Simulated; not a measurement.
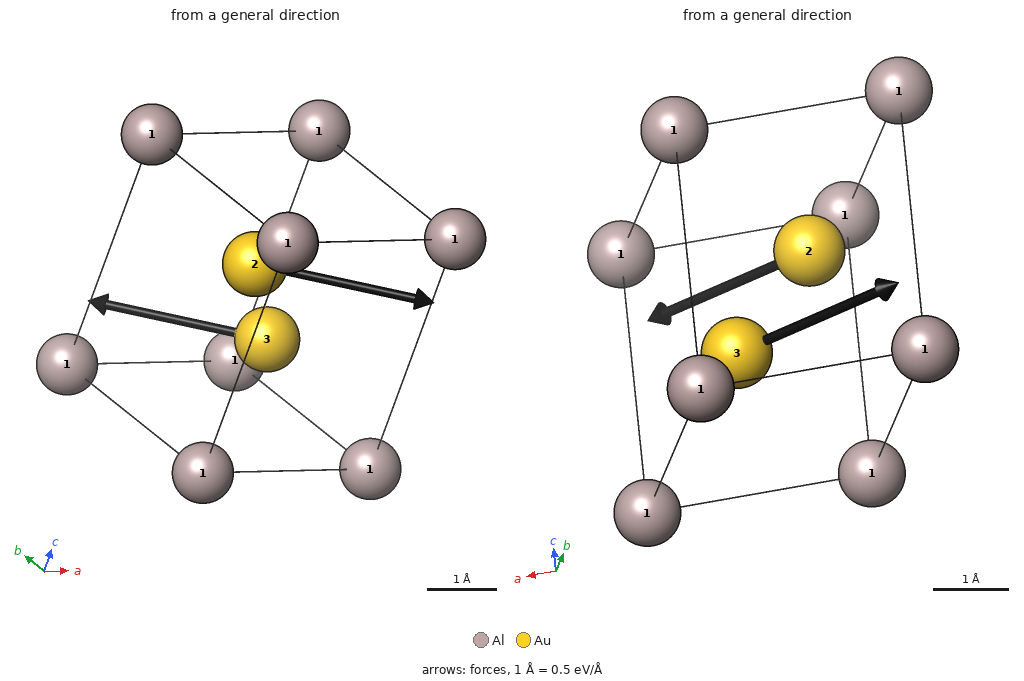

Crystal structure, spheres-only style, seen from two general directions. The edges of the cell (the run's own, in a reduced setting) are marked. The arrows are the computed forces on the atoms.

System: AlAu₂. Setup: unnamed code, DFT PBEsol, scalar-relativistic, plane waves, PAW; E_cut = 420 eV, k-points about 0.17 Å⁻¹ apart, Gaussian smearing of 0.1 eV, no spin polarisation.

Question: Is the structure at a minimum of the energy?

Answer: No. The atoms still feel forces of up to about 1.1 eV/Å, far above a usual threshold of 0.01 to 0.03 eV/Å.

Question: Where does the largest force act?

Answer: Au2 and Au3, about 1.1 eV/Å.

The cell started as a structure listed in the Materials Project. The cell was then strained or its atoms displaced on purpose. It was run through an electronic-structure code as a DFT input.

The PBEsol single point behind this (3 atoms in its input) took 32 s of wall time on one thread (processor not recorded). The program was a development build.
